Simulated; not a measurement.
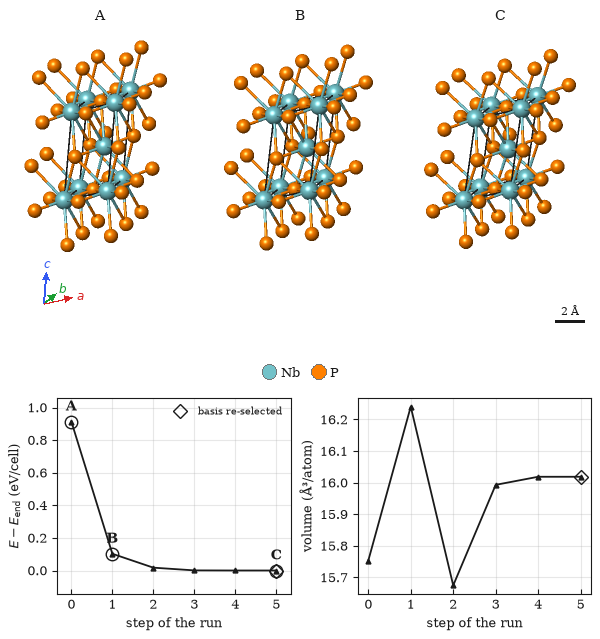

Frames of a relaxation of crystalline NbP (set up in I4_1/amd), marked on the history of the run. The picture is a ball-and-stick view of the cell of the calculation, seen slightly off an axis.

Theory: DFT, PAW plane waves, PBE.

The input:
```yaml
crystal:
  lattice:
    - [0.0, 3.326865, 0.0]
    - [3.326865, 0.0, 0.0]
    - [1.663433, 1.663433, -5.693192]
  atoms:
    - { symbol: Nb, position: [0.0, 0.0, 0.0] }
    - { symbol: Nb, position: [0.75, 0.25, 0.5] }
    - { symbol: P, position: [0.5, 0.5, 0.0] }
    - { symbol: P, position: [0.25, 0.75, 0.5] }
  symmetry: { tolerance: 0.0003 }
kpoints:
  mp_grid: { grid: [6, 6, 6], shift: [0.5, 0.5, 0.5] }
magnetization:
  spin_polarized: false
scf:
  occupations: { method: fermi_dirac }
hamiltonian:
  pseudopotentials: { kind: paw }
  xc: pbe
basis:
  ecutwfc: "800 eV"
output:
  forces: true
  stress: true
  eigenvalues: true
relax:
  max_steps: 40
  cell: {}
```

Launched with:
```bash
dft run input.yaml --threads 1 --pin off --max-ram 2560MiB --backend cpu --events-out ev --progress --plain --runs-dir out
```

What happens along the run?

Answer. After 4 accepted moves (5 points after the start) the energy has fallen by 0.914 eV per cell of the calculation. All forces vanish by symmetry, so only the cell relaxes. Pressure: 19.19 GPa at the start and 0.02 GPa at the end. At 1 point the geometry stayed and the basis and grid were re-selected for the new cell (energy shift of less than 0.05 meV per cell of the calculation at most each time). No atom moves by more than 0.005 Å relative to the cell. The volume changes by +1.7 %, with a = b 3.327 → 3.521 Å (+5.8 %), c 6.160 → 5.738 Å (−6.9 %), α 74.3° → 72.1°, β 74.3° → 72.1°. Among the contacts that change: Nb1–P4 3.297 → 3.127 Å, Nb1–Nb2 3.297 → 3.127 Å, Nb1–P3 2.352 → 2.489 Å. The space group stays I4_1/amd (No. 141). The run took 55 s on 1 thread of Intel(R) Xeon(R) Platinum 8259CL CPU @ 2.50GHz (Skylake/Cascade Lake) (shared host), peak memory 0.51 GiB. Energy changes below include the shifts from bases selected anew. From step 0 to 1: volume +3.1 %, energy −0.811 eV per cell of the calculation. From step 1 to 5: volume −1.4 %, energy −0.103 eV per cell of the calculation.

```
step  E − E(0), meV/atom  pressure, GPa  volume, Å³/atom                      note
   0                0.00          19.19           15.753                          
   1             -202.76           2.51           16.240                          
   2             -224.07           3.96           15.675                          
   3             -228.25           0.52           15.993                          
   4             -228.41           0.02           16.019                          
   5             -228.42           0.02           16.019  same geometry, new basis
```
